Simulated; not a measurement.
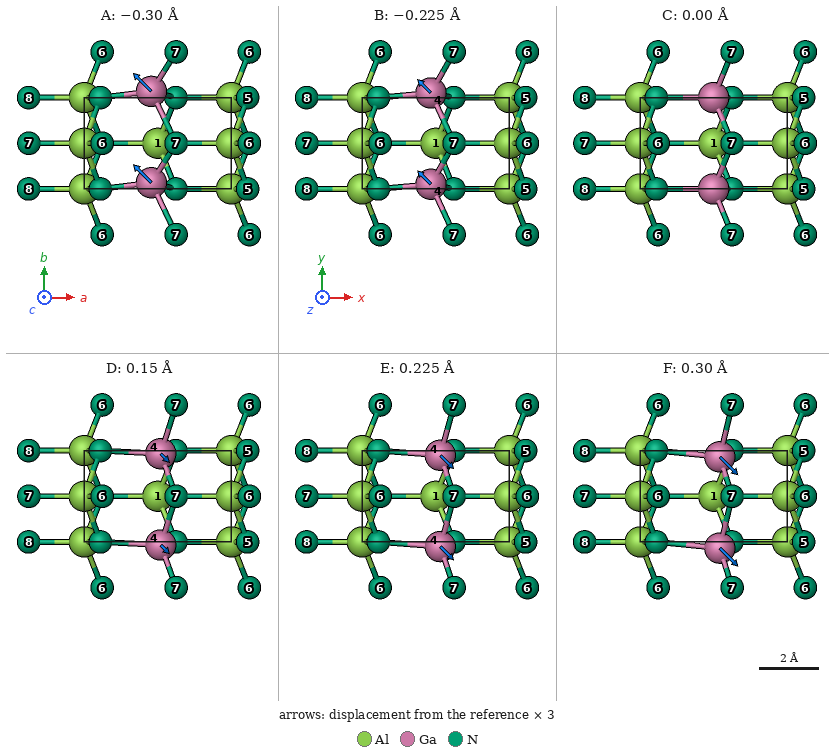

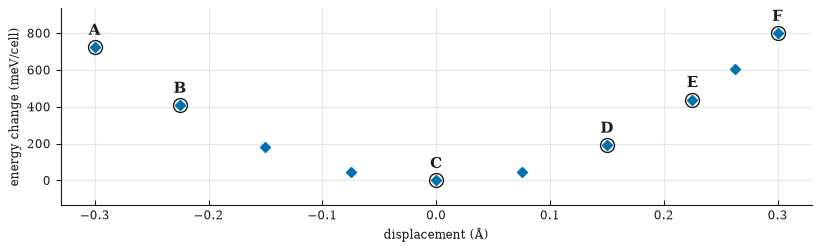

Crystalline Al3GaN4 (Pm): the whole Ga sublattice is shifted rigidly, along Cartesian [1 -1 0], all else fixed. The lettered frames are marked on the plot. The picture is a ball-and-stick view of the cell of the calculation, seen along the c axis. Blue arrows: displacements from the reference.

These are results of DFT r2SCAN, scalar-relativistic, plane waves, PAW, not measurements. (plane-wave cutoff 500 eV; k-point mesh 6 × 8 × 4; occupations gaussian; smearing width 0.05 eV; no spin polarisation). Energies (free energies at the smearing named) are counted from the relaxed crystal.

Q: Describe the profile.

A: Of the computed points the lowest is at the displacement 0.00 Å, 0 meV/cell. The end points stand at 724 meV/cell (−0.30 Å) and 800 meV/cell (0.30 Å). A fit over the points gives a curvature at zero of about 17 eV/Å² per cell. The well is nearly symmetric. At the highest point the shortest interatomic distance is 1.70 Å, against 1.88 Å in the reference. The distortion takes the space group from Pm to P1.

Cost: 10 of the runs behind this (r2SCAN single point; inputs of 8 atoms) took 8.4 to 16 s of wall time each (median 8.8 s), on 2 threads of AMD EPYC 9R45 (Zen 5) or Arm Neoverse V2. Launch command: `dft run input.yaml --threads 2 --pin off --max-ram 5120MiB --backend cpu --events-out ev --progress --plain --runs-dir out`. The hosts were shared with other jobs. The program was a development build.
